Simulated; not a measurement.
System: VO₂.

Input

```
crystal:
  lattice:
    - [2.9132908369, 0.0, 0.0]
    - [1.128420382, 7.222635894, 0.0]
    - [1.2766584451, -0.0014139099, 7.2538799934]
  atoms:
    - { symbol: V, position: [0.332901, 0.818868, 0.481425], spin: 2.0 }
    - { symbol: V, position: [0.826388, 0.518521, 0.819471], spin: 2.0 }
    - { symbol: V, position: [0.173612, 0.481479, 0.180529], spin: 2.0 }
    - { symbol: V, position: [0.667099, 0.181132, 0.518575], spin: 2.0 }
    - { symbol: O, position: [0.214812, 0.63417, 0.94617] }
    - { symbol: O, position: [0.824, 0.946111, 0.366333] }
    - { symbol: O, position: [0.785188, 0.36583, 0.05383] }
    - { symbol: O, position: [0.176, 0.053889, 0.633667] }
    - { symbol: O, position: [0.130016, 0.296224, 0.380501] }
    - { symbol: O, position: [0.518604, 0.621017, 0.293706] }
    - { symbol: O, position: [0.481396, 0.378983, 0.706294] }
    - { symbol: O, position: [0.869984, 0.703776, 0.619499] }
hamiltonian:
  xc: pbe
  pseudopotentials: { kind: paw }
  dispersion: d3bj
magnetization:
  spin_polarized: true
kpoints:
  mp_grid: { grid: [9, 4, 4] }
scf:
  occupations: { method: fermi_dirac, width: 0.05 }
output:
  forces: true
  stress: true
  eigenvalues: true
  write_density: true
  write_potential: true
  elf: true
  volumetric_format: npy
```

Launched as:

```sh
dft run input.yaml --threads 2 --pin off --max-ram 5120MiB --backend cpu --events-out ev --progress --plain --runs-dir out
```

Below, planes, directions and counts refer to the conventional cell (a = 2.91 Å, b = 7.31 Å, c = 7.37 Å, α = 88.48°, β = 80.02°, γ = 81.12°).

Space group P-1; a cell that goes back to a database of computed crystals (as listed there, or changed since), not necessarily the ambient phase; not relaxed (largest force 0.7 eV/Å); computed pressure about −6 GPa in this cell; spin-polarised.

Computed with Kohn-Sham DFT of a periodic cell, PBE with D3(BJ), built-in PAW.

Predict the valence pseudo-density, electron localisation function and spin density between the atoms.

V–O (1.84 Å): the density is about 0.94 e/Å³ at the midpoint; the ELF peaks at about 0.80 in the valence shell of O, 0.6 Å from its nucleus, and is about 0.20 at the midpoint (no shared electron pair shows on this line).
V–O (1.89 Å): the density is about 0.84 e/Å³ at the midpoint; the ELF peaks at about 0.80 in the valence shell of O, 0.6 Å from its nucleus, and is about 0.25 at the midpoint (no localised pair shows between them).
V–O (1.94 Å): the density is about 0.74 e/Å³ at the midpoint; the ELF peaks at about 0.80 in the valence shell of O, 0.6 Å from its nucleus, and is about 0.20 at the midpoint: no localised pair shows between them.
V–O (2.07 Å): ρ is about 0.51 e/Å³ halfway; the ELF peaks at about 0.80 in the valence shell of O, 0.6 Å from its nucleus, and is about 0.15 at the midpoint (no shared electron pair shows on this line).
The largest spin moments sit on V: +0.8 μB (×4) in one cell of 12 atoms, with smaller moments on O (up to −0.07 μB): parallel moments (a ferromagnetic arrangement) in this solution. The cell of the calculation (12 atoms) carries 4.0 μB of net spin moment.

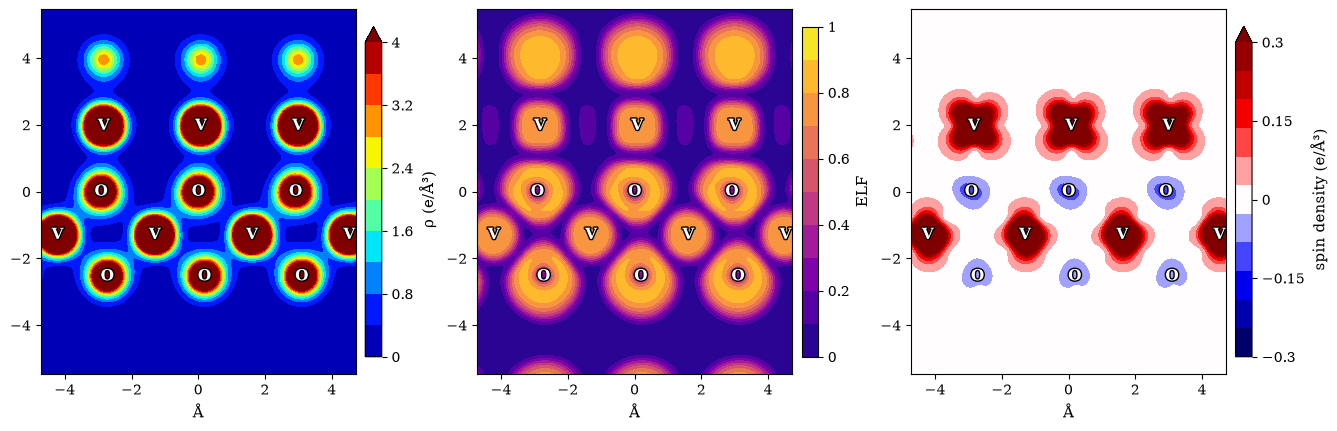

Computed valence pseudo-density, electron localisation function and spin density on the (011) plane of the conventional cell, in this order. Atoms just off the plane (O, 0.5 Å away) can leave unmarked features too.

The density is the valence pseudo-density of a PAW calculation; it isn't the true density close to the nuclei.

The PBE+D3(BJ) single point behind this (12 atoms in its input) took 73 s of wall time on 2 threads of AMD EPYC 7B13 (Zen 3), with a peak memory of 1.2 GiB. The host was shared with other jobs. The program was a development build.
